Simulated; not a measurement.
Given this structure:

```cif
data_structure
_symmetry_space_group_name_H-M 'P 63 m c'
_symmetry_Int_Tables_number 186
_cell_length_a 3.9954
_cell_length_b 3.9954
_cell_length_c 6.3329
_cell_angle_alpha 90.000
_cell_angle_beta 90.000
_cell_angle_gamma 120.000
_cell_volume 87.55
loop_
_atom_site_label
_atom_site_type_symbol
_atom_site_symmetry_multiplicity
_atom_site_Wyckoff_symbol
_atom_site_fract_x
_atom_site_fract_y
_atom_site_fract_z
_atom_site_occupancy
Ga1 Ga 2 b 0.66667 0.33333 0.50005 1
P1 P 2 b 0.66667 0.33333 0.87395 1
```

### Work out the structure from the coordinates.

The material is GaP. It belongs to space group P6_3mc (No. 186) and has a primitive hexagonal lattice. In terms of structure types, this is wurtzite. The cell holds 4 atoms (2 Ga, 2 P), Z = 2. Ga is surrounded by four P in a tetrahedral arrangement at 2.37 to 2.44 Å. About every P there are four Ga in a tetrahedral arrangement at 2.37 to 2.44 Å. The bonds build a three-dimensional framework.

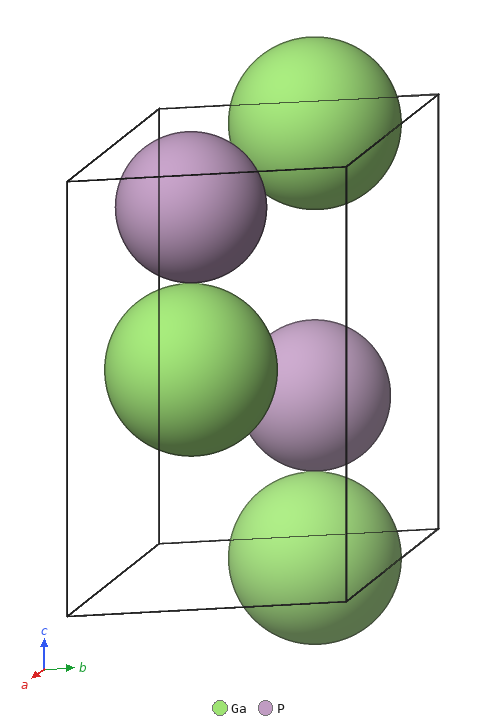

An orthographic space-filling view of the structure, slightly off an axis. One conventional unit cell is framed, with atoms on its boundary repeated. Colours: gallium green, phosphorus pink.

Source of the structure: a structure listed in the Materials Project. The cell was then strained or its atoms displaced on purpose. A calculation with the program used it as input.

At this level of theory the cell isn't at rest (stretched, at -8 GPa), so its distances can differ from those at equilibrium, the more so the softer the solid.

The LDA single point behind this (4 atoms in its input) needed 16 s of wall time on one thread of Intel Xeon at 2.5 GHz (Skylake/Cascade Lake), with a peak memory of 0.38 GiB. Command: `dft run input.yaml --threads 1 --pin off --max-ram 2560MiB --backend cpu --events-out ev --progress --plain --runs-dir out`. The host was shared, and the program was a development build.
